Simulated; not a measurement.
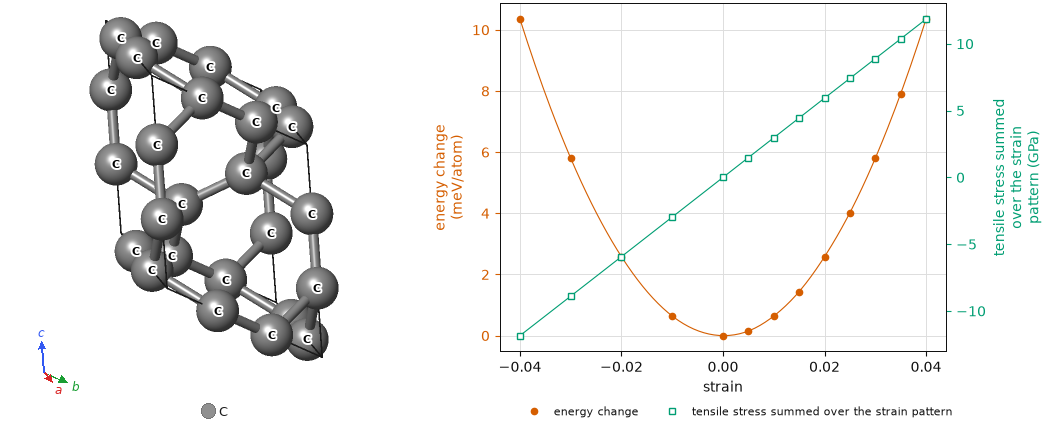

The figure shows the energy change and tensile stress summed over the strain pattern against strain for C, space group Im-3m (No. 229). The cell is drawn beside the plot.

Structure:
```
CELL_PARAMETERS angstrom
-2.41040 2.41040 2.41040
2.41040 -2.41040 2.41040
2.41040 2.41040 -2.41040
ATOMIC_POSITIONS crystal
C 0.32547 0.00000 0.00000
C 0.67453 0.67453 0.67453
C 0.00000 0.32547 0.00000
C 0.00000 0.00000 0.32547
C 0.00000 0.67453 0.00000
C 0.32547 0.32547 0.32547
C 0.67453 0.00000 0.00000
C 0.00000 0.00000 0.67453
```

How it was computed, with an electronic-structure code: homogeneous strain of a crystal along one Voigt pattern with engineering shear, fractional coordinates fixed, by plane-wave density functional theory with PAW datasets, free energies less that of the undisturbed cell; scalar-relativistic. Level: LDA, no spin polarisation.

| setting | value |
| --- | --- |
| wave cutoff | 420 eV |
| k mesh | 8×8×8 |
| occupations | Gaussian |
| smearing width | 0.05 eV |
| k shift | (0, 0, 0) (mesh steps) |
| start | relaxed |
| strain pattern | (0, 0, 0, 1, 0, 0) (xx yy zz yz xz xy with engineering shear) |

The points at strain −0.03, −0.01, 0.02 and 0.04 follow from computed ones by symmetry.

Q: At which strain is the energy change least?

A: The lowest computed point is at strain 0.000 (0.00 meV/atom).

Q: How does the tensile stress summed over the strain pattern vary with strain?

A: It rises from −11.8 GPa at strain −0.040 to 11.8 GPa at 0.040, and changes sign near 0.000.

Q: Which elastic constant follows from the slope of the stress, and how large is it?

A: The slope of stress against strain at the start, which at zero pressure is the clamped-ion constant C44, is 297 GPa.

Run times: 9 of the runs behind this (LDA single point; inputs of 8 atoms) needed 3.3 to 3.7 s of wall time each (median 3.4 s), on 2 threads of Arm Neoverse V1 or Intel Xeon at 2.5 GHz (Skylake/Cascade Lake). Launch command: `dft run input.yaml --threads 2 --pin off --max-ram 5120MiB --backend cpu --events-out ev --progress --plain --runs-dir out`. The hosts were shared with other jobs. The program was a development build.
